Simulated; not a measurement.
## Electronic structure of Ni in real space

```
CELL_PARAMETERS angstrom
2.44766 0.00000 0.00000
-1.22383 2.11974 0.00000
0.00000 0.00000 4.06778
ATOMIC_POSITIONS crystal
Ni 0.33333 0.66667 0.25000
Ni 0.66667 0.33333 0.75000
```

Space group P6₃/mmc; spin-polarised.

All numbers below come from DFT r2SCAN, scalar-relativistic, plane waves, PAW.

The density is the valence pseudo-density of a PAW calculation; it isn't the true density close to the nuclei.

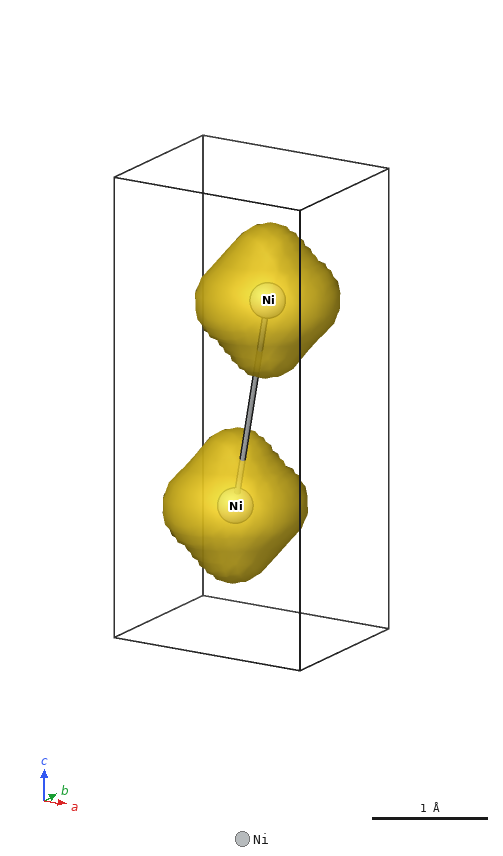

Figure 1. Isosurface of the magnetisation density (up minus down) at +0.2 e/Å³ (yellow), seen slightly off an axis. Sticks mark near contacts.

Question: Describe the spin distribution.

Answer: The largest spin moments sit on Ni: +0.8 μB (×2) in one cell of 2 atoms: parallel main moments (a ferromagnetic arrangement) in this solution. The cell of the calculation (2 atoms) carries 1.5 μB of net spin moment.

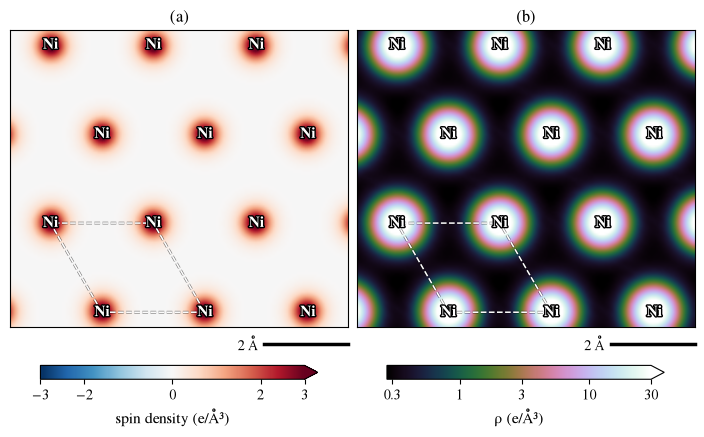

Figure 2. (a) magnetisation density (up minus down); (b) valence charge density (pseudo) on the (001) plane of the conventional cell.

Question: Read the bonding off the picture.

Answer: Atoms in the plane: Ni.
Ni–Ni (2.45 Å): ρ is about 0.36 e/Å³ halfway.
Between the atoms the lowest density in this plane is 0.27 e/Å³.

Question: Does the calculation give a band gap?

Answer: It is gapless in this calculation (a metal or semimetal).

Run time: the r2SCAN cell relaxation behind this (2 atoms in its input) took 3.7 min on one thread of Arm Neoverse V1, with a peak memory of 0.55 GiB. The command was `dft run input.yaml --threads 1 --pin off --max-ram 2560MiB --backend cpu --events-out ev --progress --plain --runs-dir out`. The host was shared with other jobs. The program was a development build.
